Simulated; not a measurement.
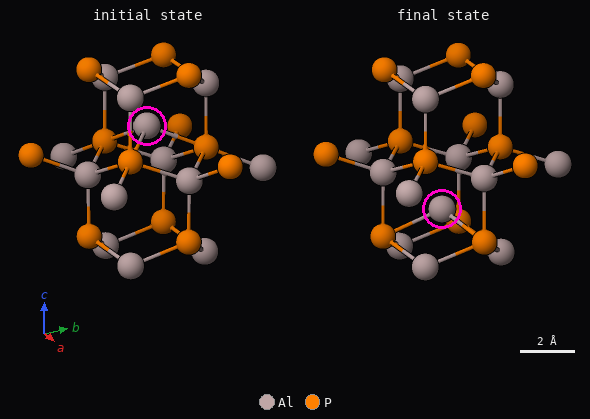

The two relaxed end points of a path for a defect cell of composition Al17P16 (33 atoms in the cell). Style: ball-and-stick. Shown: the atoms within 4.6 Å of the middle of the path, slightly off an axis. The moving atom is ringed, with any periodic copies. Bonds to atoms that aren't drawn are left out.

All numbers below come from DFT PBEsol, scalar-relativistic, plane waves, PAW.

Run with plane-wave cutoff 420 eV; k-point mesh 2 × 2 × 2; Gaussian smearing 0.02 eV; 5 movable images; climbing image.

Q: Predict the minimum-energy path and its barrier.

A: The barrier is about 1.60 eV in both directions, with image 3 at the top; the ends have the same energy. An Al atom travels furthest, 3.17 Å from end to end, along −c, on a straight line. At the highest image its nearest neighbour (P) is 2.36 Å away, against 2.45 Å at the start, and the surrounding atoms stand up to 0.18 Å off the mean of their end positions. The band is converged.

Energies of the converged images:

```
image  path (Å)  E (eV)
    0      0.00   0.000
    1      0.48   0.264
    2      0.96   1.081
    3      1.44   1.602
    4      2.11   1.150
    5      2.78   0.372
    6      3.45   0.000
```

The geometry at the top of the path:

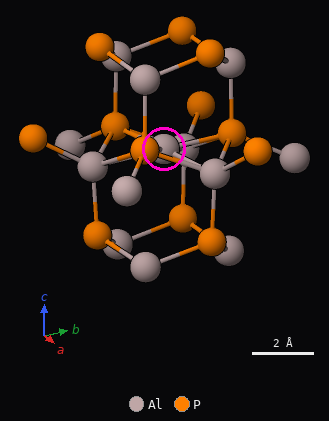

Limits of the set-up: the k-point mesh may be coarse for a cell with partly filled bands; the periodic images lie only 7.7 Å apart, so the values are limited by the cell's size.

Cost: 3.7 min on 4 threads of INTEL(R) XEON(R) PLATINUM 8581C CPU @ 2.10GHz (Emerald Rapids) (shared host), peak memory 3.6 GiB.
